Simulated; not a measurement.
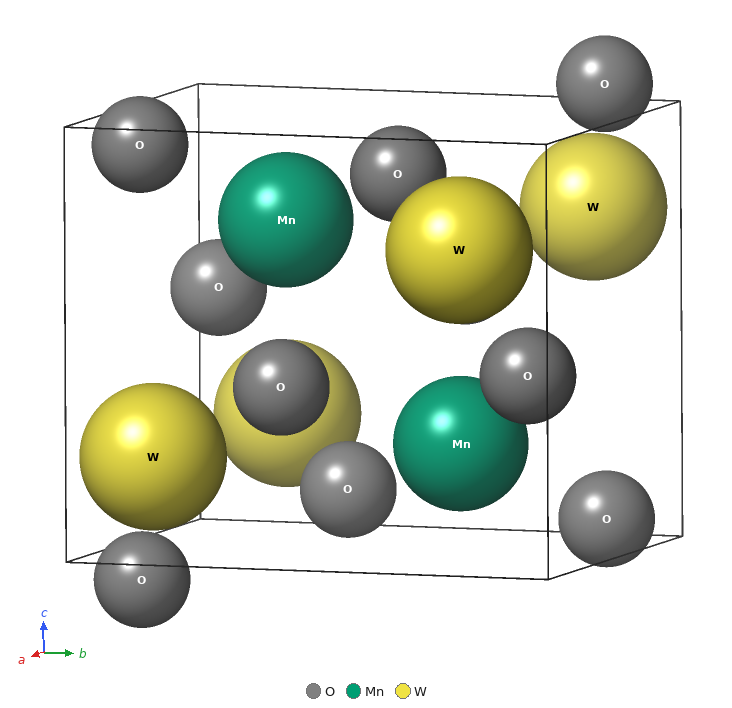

Crystal structure, spheres-only style, seen slightly off an axis. The edges of the simulation cell are marked.

```xyz
12
Lattice="4.8153 0.0000 0.0000 0.0000 5.7544 0.0000 0.0763 0.0000 4.9645" Properties=species:S:1:pos:R:3 pbc="T T T"
O     1.2255    2.1728    0.5362
O     3.6279    2.1728    1.9461
O     3.6660    3.5815    4.4284
O     1.2637    3.5815    3.0184
O     1.0537    0.5680    2.7643
O     3.8760    0.5680    4.6826
O     3.8379    5.1864    2.2003
O     1.0155    5.1864    0.2820
Mn    2.4267    3.9153    1.2411
Mn    2.4648    1.8391    3.7234
W     4.8343    1.0444    1.2411
W     4.8725    4.7099    3.7234
```

The calculation: DFT, PAW plane waves, PBE+U, with a basis cut at 420 eV, k-points on a 4×3×4 grid, Fermi-Dirac smearing of 0.1 eV, U_eff = 1.15 eV on Mn d, U_eff = 1.88 eV on W d, collinear spins.

> Which magnetic order comes out?

In the lowest state found: antiferromagnetic (within this cell). Site moments: 1 Mn +4.1 μB and 1 Mn −4.1 μB. The net spin moment of the whole cell is 0.0 μB.

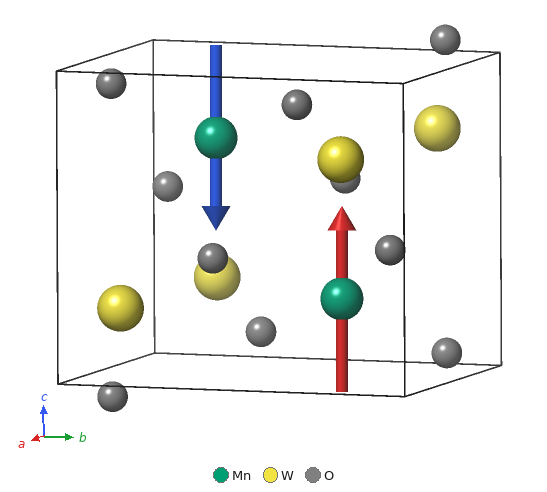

Arrows are the site magnetic moments above 0.25 μB (those induced on non-metal atoms are left out); longer means larger, and red and blue are up and down (without spin-orbit coupling the axis itself is arbitrary).

Where the cell comes from: a structure as deposited in the Crystallography Open Database, scaled to 99.7 % of the listed volume. No relaxation was applied. The program was used for an electronic-structure calculation on it.

At this level of theory the cell isn't at rest (compressed, at 7 GPa), so its distances can differ from those at equilibrium, the more so the softer the solid, and its magnetic state may change on relaxation.

Cost: the run behind this (12 atoms in its input) took 1.7 min of wall time on 2 threads of Intel Xeon Platinum 8559C (Emerald Rapids). Launch command: `dft run input.yaml --threads 2 --pin off --max-ram 5120MiB --backend cpu --events-out ev --progress --plain --runs-dir out`. The host was shared, and the program was a development build.
